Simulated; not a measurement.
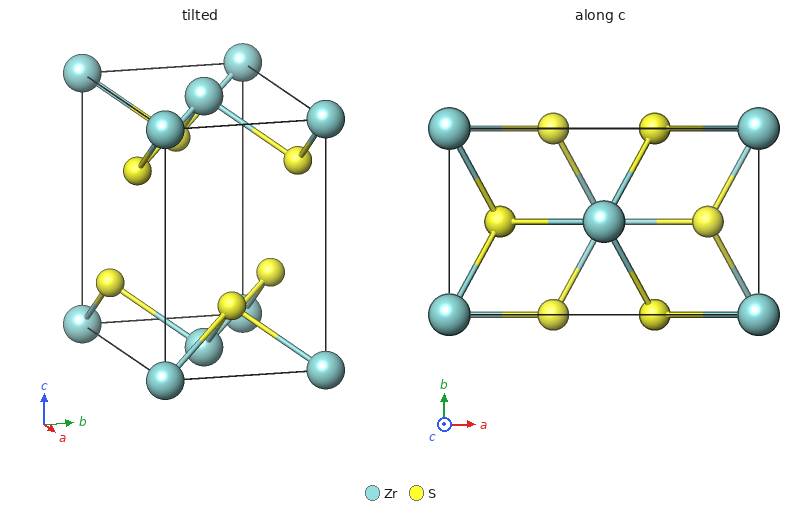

This ball-and-stick model is shown slightly off an axis and along the c axis. The conventional unit cell is outlined; an atom on or near a face, edge or corner is repeated at each equivalent position.

ZrS₂, space group C2/m (No. 12), a = 6.364 Å, b = 3.833 Å, c = 5.857 Å, α = 90.00°, β = 90.00°, γ = 90.00°. Its origin is a structure listed in the Materials Project. The cell was then strained or its atoms displaced on purpose. It was run through an electronic-structure code as a DFT input.

This one geometry was computed with an electronic-structure code (DFT, plane waves, PAW) at three levels of theory: r2SCAN, HSE06 and PBE.

Question: How does the band gap change with the level of theory?

Answer: PBE: a gap of 0.97 eV, indirect; r2SCAN: a gap of 1.27 eV, indirect; HSE06: a gap of 1.77 eV, indirect.

Question: Collect the results in a table.

Answer:
| level | cutoff (eV) | k-mesh of the run's cell | gap (eV) | pressure (GPa) |
| --- | --- | --- | --- | --- |
| r2SCAN | 500 | 12×12×4 | 1.27 | -1.5 |
| HSE06 | 420 | 6×6×4 | 1.77 | -2.2 |
| PBE | 420 | 12×12×4 | 0.97 | -0.9 |

Gaps are taken on the k-mesh or band path of each run.

Wall times with 3 atoms in the input: PBE single point, 3.4 s; r2SCAN single point, 7.3 s; HSE06 single point, 58 s. They ran on 4 threads of Arm Neoverse V1. The times give a sense of scale, and aren't a controlled comparison. The hosts were shared, and the program was a development build.
